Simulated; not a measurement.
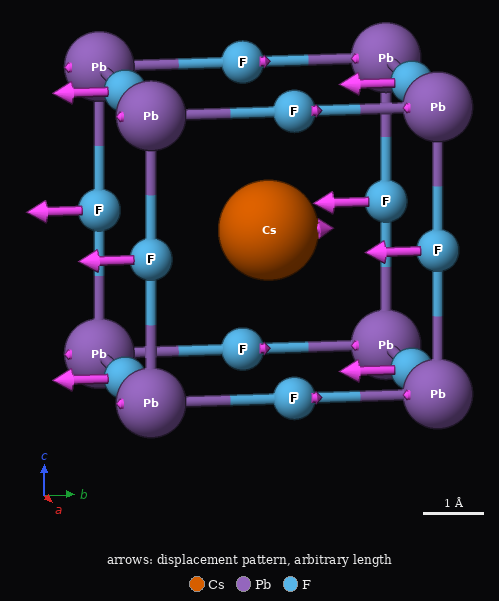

The lowest optical mode of crystalline CsPbF$_{3}$, space group Pm-3m (No. 221), at the zone centre. Displacements are drawn as pink arrows; their common scale and sign are arbitrary. A ball-and-stick model of the cell of the calculation, seen slightly off an axis. Only the shorter bonds are drawn.

Level of theory: DFT PBE, scalar-relativistic, plane waves, PAW. Settings: plane-wave cutoff 420 eV; k-point mesh 6 × 6 × 6; occupations gaussian; smearing width 0.05 eV; no spin polarisation.

Frequencies are those without the non-analytic (LO–TO) term.

Question: Is this crystal at a minimum with respect to the drawn distortion?

Answer: No. This is the T₁u mode (triply degenerate; one member of the set is drawn) at 0.73i THz, the lowest optical level, infrared-active by symmetry. All motion is along b; the kinetic energy is shared as F 55 %, Cs 40 %, Pb 5 %. The frequency is imaginary, so the structure is unstable against this distortion. Freezing in the drawn pattern lowers the space group from Pm-3m to P4mm (No. 99).

Cost: the PBE phonon run behind this took 25 s on 2 threads of Arm Neoverse V1, with a peak memory of 0.49 GiB. Launch command: `dft run input.yaml --threads 2 --pin off --max-ram 5120MiB --backend cpu --events-out ev --progress --plain --runs-dir out`. The host was shared with other jobs. The program was a development build.
